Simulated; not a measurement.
GdCo2B2C (amorphous cell)

```yaml
crystal:
  lattice:
    - [5.81700, 0.00000, 0.00000]
    - [0.00000, 5.81700, 0.00000]
    - [0.00000, 0.00000, 5.81700]
  atoms:
    - { symbol: B, position: [0.91473, 0.15666, 0.87552] }
    - { symbol: B, position: [0.60917, 0.52333, 0.84903] }
    - { symbol: B, position: [0.44621, 0.45427, 0.61776] }
    - { symbol: B, position: [0.46136, 0.81007, 0.89319] }
    - { symbol: B, position: [0.91375, 0.46988, 0.77675] }
    - { symbol: B, position: [0.01690, 0.96696, 0.64271] }
    - { symbol: C, position: [0.29283, 0.97920, 0.71453] }
    - { symbol: C, position: [0.76911, 0.35630, 0.99969] }
    - { symbol: C, position: [0.34820, 0.62306, 0.44283] }
    - { symbol: Co, position: [0.79108, 0.82850, 0.85459] }
    - { symbol: Co, position: [0.24423, 0.91528, 0.38415] }
    - { symbol: Co, position: [0.17631, 0.66899, 0.70991] }
    - { symbol: Co, position: [0.52308, 0.16354, 0.86003] }
    - { symbol: Co, position: [0.15517, 0.27504, 0.64065] }
    - { symbol: Co, position: [0.16581, 0.94372, 0.03131] }
    - { symbol: Gd, position: [0.70899, 0.16370, 0.35963] }
    - { symbol: Gd, position: [0.20369, 0.42036, 0.12638] }
    - { symbol: Gd, position: [0.74187, 0.68799, 0.34321] }
```

Not relaxed (largest force component 1.2 eV/Å); spin-polarised.

These are results of DFT PBEsol, scalar-relativistic, plane waves, PAW, not measurements.

The density is the valence pseudo-density of a PAW calculation; it isn't the true density close to the nuclei.

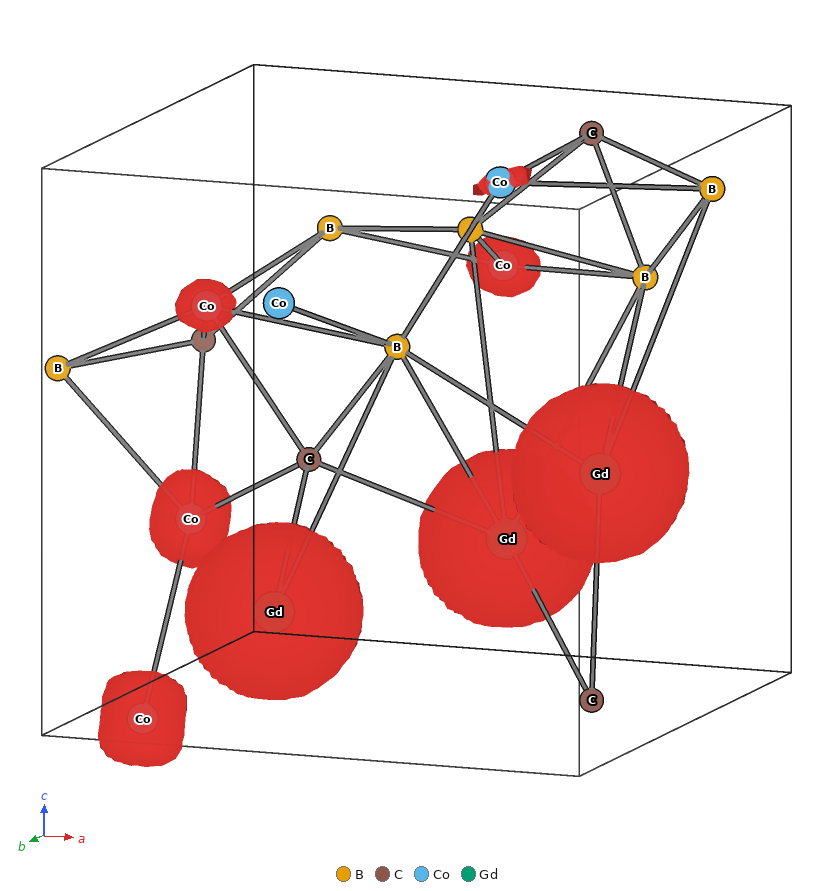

Figure 1. Isosurface of the spin density (up minus down) at +0.2 e/Å³ (red), seen at an oblique angle. Sticks mark near contacts.

Where is the spin, and how is it ordered?

Answer. The spin density sits on Gd: +6.8 μB (×3) in one cell of 18 atoms, with smaller moments on other sites: Co (up to +0.40 μB): parallel moments (a ferromagnetic arrangement) in this solution. The cell of the calculation (18 atoms) carries 22.3 μB of net spin moment.

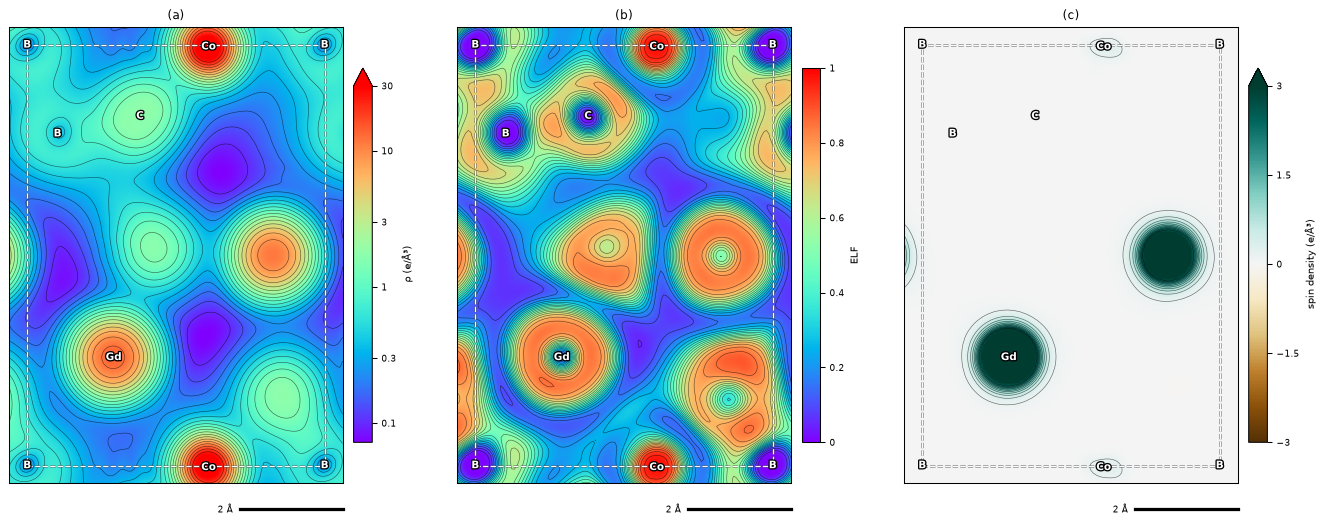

Figure 2. (a) valence pseudo-density; (b) ELF; (c) spin density (up minus down) on the (011̄) plane of the calculation cell.

What do the fields say about this system?

Answer.
- The section cuts through B, C, Co and Gd sites.
- Atoms just off the plane (C, 0.3 Å away and Gd, 0.3 Å away) can leave unmarked features too.
- Between the atoms the lowest density in this plane is 0.07 e/Å³.
- The features right at Co and Gd lie inside the PAW spheres, where the map follows smoothed inner orbitals and isn't to be read closely.

Which way does charge flow, and how much by Bader's partition?

Answer. Electrons move from Gd towards C. Bader charges: B +0.05 to +0.39, C −2.28 to −1.29, Co −0.21 to +0.18 and Gd +1.24 to +1.42 e.

Does the calculation make it a metal, or give it a gap?

Answer. It has no gap at the Fermi level in this calculation.

Cost: the PBEsol single point behind this (18 atoms in its input) took 47 s of wall time on 8 threads of Arm Neoverse V2, with a peak memory of 1.7 GiB. Launch command: `dft run input.yaml --threads 8 --pin off --max-ram 14336MiB --backend cpu --events-out ev --progress --plain --runs-dir out`. The host was shared, so the time is rough. The program was a development build.
